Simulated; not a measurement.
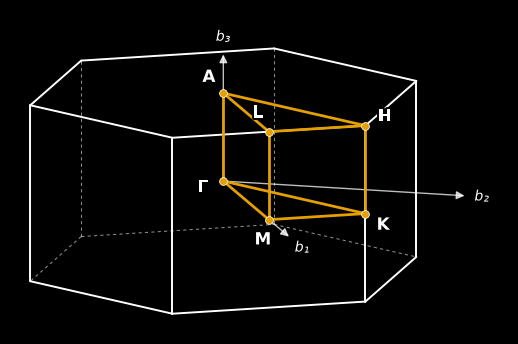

For In, coordinates from a relaxation at fixed volume with DFT PBE+D3(BJ), scalar-relativistic, plane waves, PAW: the figure shows the first Brillouin zone with its special points and a band path. All values are computed from the atomic coordinates in the standard setting (tolerance 0.002 Å).

Labels and path follow the convention of Hinuma et al. (2017), as computed by seekpath; the arrows show the directions of the reciprocal primitive vectors b₁, b₂, b₃.

> What lattice type do the shape and the labels point to?

A primitive hexagonal lattice (hP; extended symbol hP2). The zone is a hexagonal prism in its combinatorial type: 8 faces (6 with 4 edges, 2 with 6 edges), 18 edges, 12 vertices.

> Write the standard path through the labelled points.

Γ–M–K–Γ–A–L–H–A | L–M | H–K

Timing: the PBE+D3(BJ) fixed-volume relaxation behind this (2 atoms in its input) needed 24 s on one thread of Intel Xeon Platinum 8259CL (Skylake/Cascade Lake). The host was shared with other jobs. The program was a development build.
